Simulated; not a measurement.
## Band-structure calculation of Be

Be (4 atoms in the cell), computed with DFT, PBE, all-electron LAPW, scalar-relativistic, no spin polarisation.

The structure derives from a Materials Project entry. It belongs to a series of runs on one base structure; here: equal xy, yz and zx shear strains of -2 %. Figures and captions count atoms from 1; the log counts them from 0 in places.

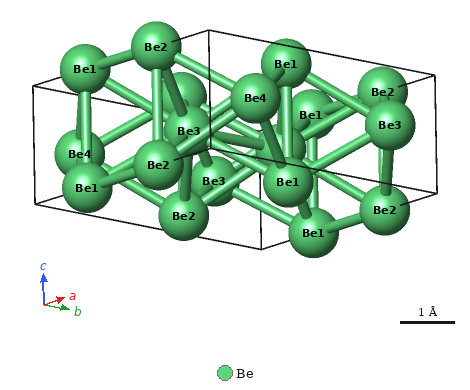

**Figure 1.** The input geometry (ball-and-stick view of the cell 2 times as large as that of the calculation, set on its symmetry axes, seen at an oblique angle; atoms are numbered from 1 in the order of the input).

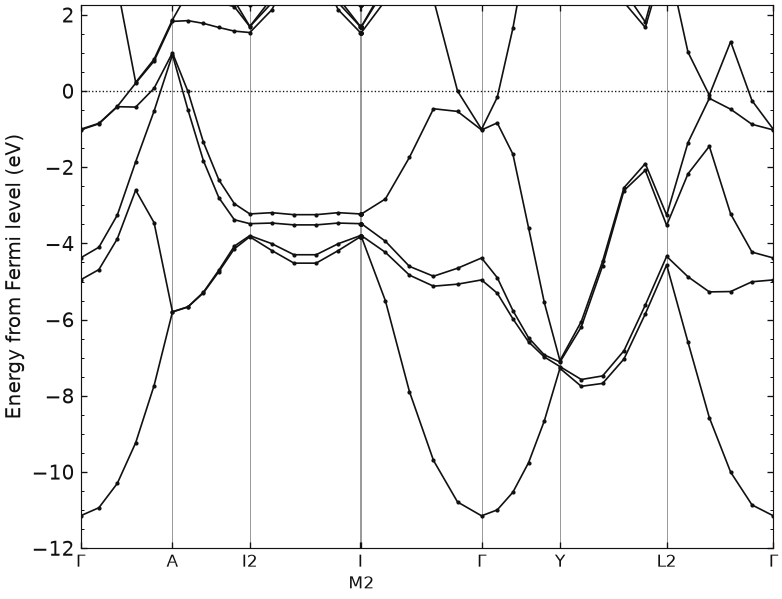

**Figure 2.** Band structure along Γ–A–I2–I–M2–Γ–Y–L2–Γ, with energies from the Fermi level. Bands cross the Fermi level: a metal at this level of theory.

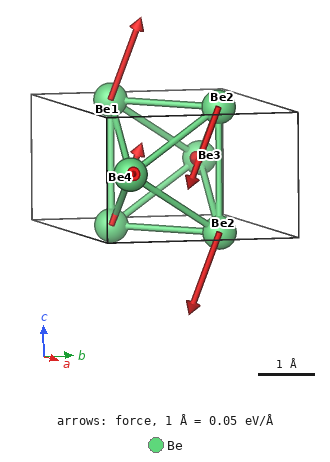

**Figure 3.** Forces on the atoms as red arrows (ball-and-stick view of the cell of the calculation, seen slightly off an axis; atoms are numbered from 1 in the order of the input). The largest act on Be1, Be2 (0.08 eV/Å). The geometry is not a stationary point of this energy.

The input that produced these results follows, with the program's output.

**Input**
```yaml
crystal:
  lattice:
    - [3.746814, -0.03746814, -0.03746814]
    - [-0.03746814, 3.746814, -0.03746814]
    - [-0.0228128, -0.0228128, 2.28128]
  atoms:
    - { symbol: Be, position: [0.297408, 0.297408, 0.0] }
    - { symbol: Be, position: [0.702592, 0.702592, 0.0] }
    - { symbol: Be, position: [0.202592, 0.797408, 0.5] }
    - { symbol: Be, position: [0.797408, 0.202592, 0.5] }
kpoints:
  mp_grid: { grid: [9, 9, 14] }
  band_path:
    path:
      - [0.0, 0.0, 0.0]
      - [0.0, 0.0, 0.5]
      - [-0.4933443843, 0.4933443843, 0.5]
      - [-0.5066556157, -0.4933443843, 0.5]
      - [-0.5, -0.5, 0.5]
      - [0.0, 0.0, 0.0]
      - [-0.5, 0.5, 0.0]
      - [-0.5, 0.0, 0.5]
      - [0.0, 0.0, 0.0]
    npoints: 5
scf:
  occupations: { method: fermi_dirac, width: 0.05 }
hamiltonian:
  xc: pbe
  pseudopotentials: { kind: all_electron, lapw: { basis_error: 0.001 } }
output:
  forces: true
  stress: true
  eigenvalues: true
```

Launched with:
```bash
dft run input.yaml --threads 1 --pin off --max-ram 6144MiB --backend cpu --events-out ev --progress --plain --runs-dir out
```

**Output**
```
LAPW: plane waves up to 6.540 Å⁻¹, error target 1.0e-3 eV per atom; small_component_spin mean_spin; Be in spheres of 1.063 Å, 4 of its electrons in bands, Dirac shells [] (how accurate: hamiltonian.pseudopotentials.lapw.basis_error, Limitations)
Engine: dft, aarch64-unknown-linux-gnu
Pseudopotentials: kind: all_electron
Pseudopotential: Be, LAPW, valence charge 4, lapw/all_electron/scalar/gaussian/Be, Koelling and Harmon's equation, gaussian nucleus
Functional definition: PBE
  parameter kappa = 0.804
  parameter beta = 0.06672455060314922
  exchange = pbe_x(kappa = kappa, mu = beta*pi^2/3)
  correlation = pbe_c(beta = beta)
Crystal: 4 atoms, lattice volume = 32.016 Å³
Basis set: ecut = 162.95452534590322 eV, 145 PW (Γ), exchange–correlation at level 2
Bands: 12, of which v1, the nominal top of the filled ones, is band 8 counted from 1 (7 counted from 0)
Symmetry: 4 space group operations
Space group: C2/m (ITA 12), of the structure as read, at distance tolerance 3.2e-5 Å
k-points: 320 of 1134
Non-local potential: Be, projectors of the file, none
Initial density: superposition of atomic densities (chi_scale 0.1, normalization cell)
Initial wavefunctions: plane waves of lowest kinetic energy (no species holds an atomic orbital)
Functional: x = pbe(κ = 0.804, μ = 0.2195149727645171), c = pbe(β = 0.06672455060314922)
iter 1 solved again at ethr=4.38e-4 eV; its pass at ethr=1.00e-1 eV (dr2=7.00e-2 eV) is discarded
SCF iter   1: F=—  HF=-1607.453981 eV  |F-HF|=—  |Δ(HF+E_count)|=         —  Δρ=1.48e-2  dr2=7.00e-2  ethr=4.38e-4  ⟨swp⟩=2.6  Hψ=35242  notcnv=0
preconditioner: auto → none  [metal: Δε(μ)=0.020 eV  Ē_g=9.431 eV  σ=0.050 eV  W_gap=0.10  n_scr=8 (ndim 8)  ℏωp=18.6 eV  f_vac=0.000  D(μ)=0.56/eV (n_scr^D=4)  sad-step TF]
SCF iter   2: F=—  HF=-1607.425911 eV  |F-HF|=—  |Δ(HF+E_count)|=   2.81e-2  Δρ=9.59e-3  dr2=2.98e-2  ethr=4.38e-4  ⟨swp⟩=2.0  Hψ=9100  notcnv=0
iter 3 solved again at ethr=5.25e-7 eV; its pass at ethr=1.86e-4 eV (dr2=8.39e-5 eV) is discarded
SCF iter   3: F=—  HF=-1607.414317 eV  |F-HF|=—  |Δ(HF+E_count)|=   1.16e-2  Δρ=5.98e-4  dr2=8.45e-5  ethr=5.25e-7  ⟨swp⟩=2.9  Hψ=18903  notcnv=0
SCF iter   4: F=—  HF=-1607.414304 eV  |F-HF|=—  |Δ(HF+E_count)|=         —  Δρ=9.96e-5  dr2=3.21e-6  ethr=5.25e-7  ⟨swp⟩=2.0  Hψ=8989  notcnv=0
the basis was enlarged: its passes take 84.0 KiB over the memory plan, 1 of 1 planned eigensolver slots
SCF iter   5: F=—  HF=-1607.414304 eV  |F-HF|=—  |Δ(HF+E_count)|=   8.20e-9  Δρ=3.33e-5  dr2=1.09e-6  ethr=2.01e-8  ⟨swp⟩=3.0  Hψ=10143  notcnv=0
SCF iter   6: F=-1607.414304 eV  HF=-1607.414304 eV  |F-HF|=3.82e-9  |Δ(HF+E_count)|=   3.88e-7  Δρ=4.07e-6  dr2=8.97e-9  ethr=6.80e-9  ⟨swp⟩=3.0  Hψ=9838  notcnv=0
SCF 1 converged in 6 iterations: F = -1607.414304 eV  dr2 = 8.97e-9
NSCF: frozen V_eff on 41 k-points
SCF converged after 6 iterations
Free energy (F): -1607.414304 eV
Harris-Foulkes:  -1607.414304 eV  (|F-HF|=3.82e-9)
Internal energy: -1607.409588 eV  (E = F + TS)
E sigma→0 (E₀):  -1607.411946 eV
Entropy (-TS):   -0.004716 eV (-1.179 meV/atom)
Fermi energy:    8.368109 eV
--- Per-component energies (eV) ---
  E_band       = -704.692406
  E_kinetic    = 1597.511536
  E_xc         = -317.450613
  E_electrostatic = -2887.470511  (all electrons and nuclei)
  E_smearing   = -0.004716  (= −TS)
  E_closure    = 0.000000  (closes the sum)
  E_atoms      = -1592.722858  (free atoms, spherical and without spin; not in F)
  Σ components = -1607.414304   (vs F -1607.414304, Δ=0.00e0)
  Basis errors (estimates in eV, not in F): energy 8.2e-4 per atom: plane waves 7.8e-4 (4.3e-4 summed), levels above the bands 4.3e-54, relativity 7.1e-10, radial functions 4.0e-5, core shells 0.0e0; eigenvalues (radial functions only) 1.5e-6; not estimated: angular momenta, meshes, grids; target (lapw.basis_error) 1.0e-3; muffin-tin radii Be 1.063 Å
--- Forces (eV/Å), atoms counted from 1 ---
  atom   1  Be     0.02105965     0.02105965     0.07711111
  atom   2  Be    -0.02105965    -0.02105965    -0.07711111
  atom   3  Be     0.01273152    -0.01273152    -0.00000000
  atom   4  Be    -0.01273152     0.01273152     0.00000000
  max |Σ_I F_I| component: 0.00e0 eV/Å
--- Stress (GPa, compression-positive) ---
        0.562593       2.583118       3.288361
        2.583118       0.562593       3.288361
        3.288361       3.288361      -0.915985
  P = ⅓ Tr σ = 0.0697 GPa (0.697 kbar)
--- Band table (eV; the first three rows and the last of 320) ---
  k-point 0: bands = ["-91.6034", "-91.5883", "-91.5600", "-91.5596", "-2.7826", "3.4102", "3.9865", "7.3470", "7.3644", "12.8815", "13.5595", "15.7415"]
  k-point 1: bands = ["-91.6028", "-91.5879", "-91.5598", "-91.5596", "-2.6743", "3.5486", "4.1301", "7.4309", "7.4447", "12.9559", "13.6312", "15.5881"]
  k-point 2: bands = ["-91.6009", "-91.5871", "-91.5597", "-91.5589", "-2.3491", "3.9625", "4.5608", "7.6737", "7.6777", "13.0960", "13.1799", "13.8622"]
  k-point 319: bands = ["-91.5879", "-91.5828", "-91.5611", "-91.5544", "4.4481", "4.5116", "4.8789", "5.2288", "9.9143", "10.2353", "10.2616", "10.6405"]
```

**Key numbers**

```json
{"quantity": "outcome", "value": "converged"}
{"quantity": "space group (tolerance 0.01 Å)", "value": "C2/m (12)"}
{"quantity": "electrons in bands", "value": "16"}
{"quantity": "free energy", "value": "−1607.4143 eV"}
{"quantity": "Fermi energy", "value": "8.368 eV"}
{"quantity": "pressure", "value": "0.07 GPa"}
{"quantity": "electronic character", "value": "metal"}
{"quantity": "largest force (length of the vector)", "value": "0.083 eV/Å"}
{"quantity": "hardware", "value": "1 thread of Arm Neoverse V1, 112 GiB of memory available, shared host"}
{"quantity": "wall time", "value": "22 s"}
{"quantity": "peak memory", "value": "0.41 GiB"}
```
